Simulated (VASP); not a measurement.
**Energy of Se along an even scaling of the cell**

System: Se (Cmcm, 2 atoms in the cell).
Method: Kohn-Sham DFT of a periodic cell, PBE, VASP PAW PBE potentials, recommended, no spin polarisation (VASP 6.6.1).

The 7 runs differ only in the geometry, by an even scaling of the cell at fixed fractional positions. The structure derives from a Materials Project entry.

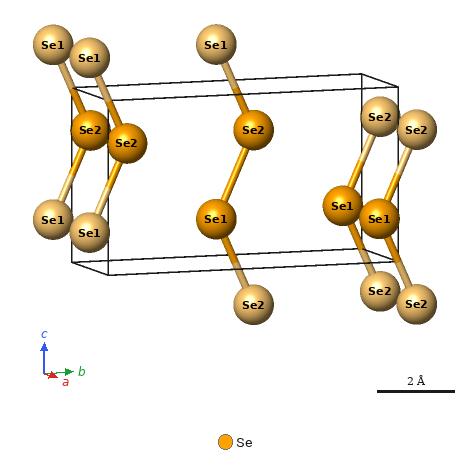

Figure 1. The structure of run 4 (ball-and-stick view of the cell 2 times as large as that of the calculation, set on its symmetry axes, seen slightly off an axis; neighbours outside the cell are drawn fainter; atoms are numbered from 1 in the order of the input).

## INCAR of run 4
```
SYSTEM = Se
  ALGO = Normal
  EDIFF = 1E-7
  ENCUT = 520
  GGA = PE
  ISIF = 2
  ISMEAR = -1
  LASPH = .True.
  LCHARG = .True.
  LELF = .True.
  LREAL = .False.
  LVHAR = .True.
  LWAVE = .False.
  NBANDS = 13
  NELM = 60
  PREC = Accurate
  SIGMA = 0.05
```

## KPOINTS of run 4
```
k-points
0
Gamma
  10 10 6
  0 0 0
```

## POSCAR of run 4
```
Se
1.0
    1.3942694300     -4.0390027650      0.0000000000
    1.3942694300      4.0390027650      0.0000000000
    0.0000000000      0.0000000000      4.6134314000
Se
2
Direct
    0.0643446800      0.9356553200      0.2500000000
    0.9356553200      0.0643446800      0.7500000000
```

Command:
```bash
cat potpaw_PBE.64/Se/POTCAR > POTCAR
mpirun -np 1 vasp_std > vasp.out
```

Run 6 has the same physical settings and fractional positions; its lattice vectors (Å) are:
```
   1.412617   -4.092154    0.000000
   1.412617    4.092154    0.000000
   0.000000    0.000000    4.674141
```

## Results, with one run withheld

```csv
run,volume per atom (Å³),"free energy per atom, from the lowest run given (meV)",pressure (GPa)
1,24.422,38.20,5.86
2,24.941,21.80,4.27
3,25.461,10.29,2.85
4,25.980,3.17,1.56
5,26.500,0.00,0.41
6,27.020,?,?
7,27.539,3.95,−1.56
```

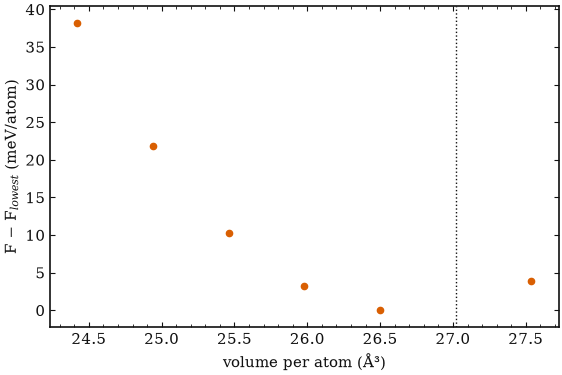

Figure 2. Free energy per atom of the runs given; the dotted line marks run 6.

Estimate the energy of run 6 from the others.

A cubic polynomial in V^(−2/3) (the Birch–Murnaghan form), fitted to the 6 runs given, misses them by at most 0.01 meV per atom. With x = V^(−2/3) − 0.11461 Å⁻², it reads F = 5.5114 + 4337 x + 8.2034e+05 x² + 1.7022e+06 x³ (meV per atom). At run 6 it gives 0.38 meV per atom, and the run itself gives 0.38. The slope of the fit gives a pressure −dF/dV of −0.63 GPa there, and the run prints −0.63 GPa. The fit has its minimum at 26.699 Å³ per atom, where V d²F/dV² gives 53.9 GPa. Cell shape and fractional positions are held, so this is the stiffness under even scaling; the relaxed bulk modulus wasn't computed and can be far lower in a crystal of layers, chains or molecules like this one.

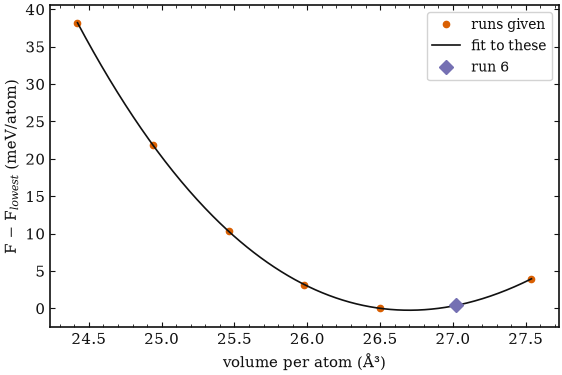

Figure 3. The fit and the withheld run.

## OSZICAR and lines of OUTCAR (run 6)
```
N       E                     dE             d eps       ncg     rms          rms(c)
DAV:   1     0.470075828947E+02    0.47008E+02   -0.48717E+03  3224   0.763E+02
DAV:   2    -0.386223886755E+01   -0.50870E+02   -0.48033E+02  4534   0.125E+02
DAV:   3    -0.671912600173E+01   -0.28569E+01   -0.28388E+01  4120   0.318E+01
DAV:   4    -0.673889779247E+01   -0.19772E-01   -0.19769E-01  3707   0.314E+00
DAV:   5    -0.673900652826E+01   -0.10874E-03   -0.10873E-03  4142   0.240E-01    0.501E+00
DAV:   6    -0.671996484078E+01    0.19042E-01   -0.15625E-02  3829   0.692E-01    0.304E+00
DAV:   7    -0.671451754472E+01    0.54473E-02   -0.29809E-02  3944   0.991E-01    0.129E-01
DAV:   8    -0.671432561371E+01    0.19193E-03   -0.25808E-03  3539   0.285E-01    0.408E-02
DAV:   9    -0.671434398543E+01   -0.18372E-04   -0.42399E-05  4054   0.422E-02    0.178E-02
DAV:  10    -0.671435138903E+01   -0.74036E-05   -0.62898E-06  3814   0.167E-02    0.277E-03
DAV:  11    -0.671435180046E+01   -0.41143E-06   -0.68017E-07  4034   0.504E-03    0.147E-03
DAV:  12    -0.671435184012E+01   -0.39657E-07   -0.71906E-08  2687   0.179E-03
   1 F= -.67143518E+01 E0= -.67112690E+01  d E =-.616569E-02
[... from OUTCAR:]
  free energy    TOTEN  =        -6.71435184 eV
  energy without entropy =       -6.70818615  energy(sigma->0) =       -6.71126900
 E-fermi :   2.9547     XC(G=0):  -8.9295     alpha+bet : -7.9468
  free  energy   TOTEN  =        -6.7143518401 eV
  energy  without entropy=       -6.7081861519  energy(sigma->0) =       -6.71126900
```

Wall time of the runs with 2 atoms in the input: PBE equation of state (6 runs), 29 to 31 s each; PBE single point, 31 s. They ran on one MPI rank of Intel Xeon Platinum 8559C (Emerald Rapids). This isn't a like-for-like benchmark. The hosts were shared with other jobs, which can slow a run.
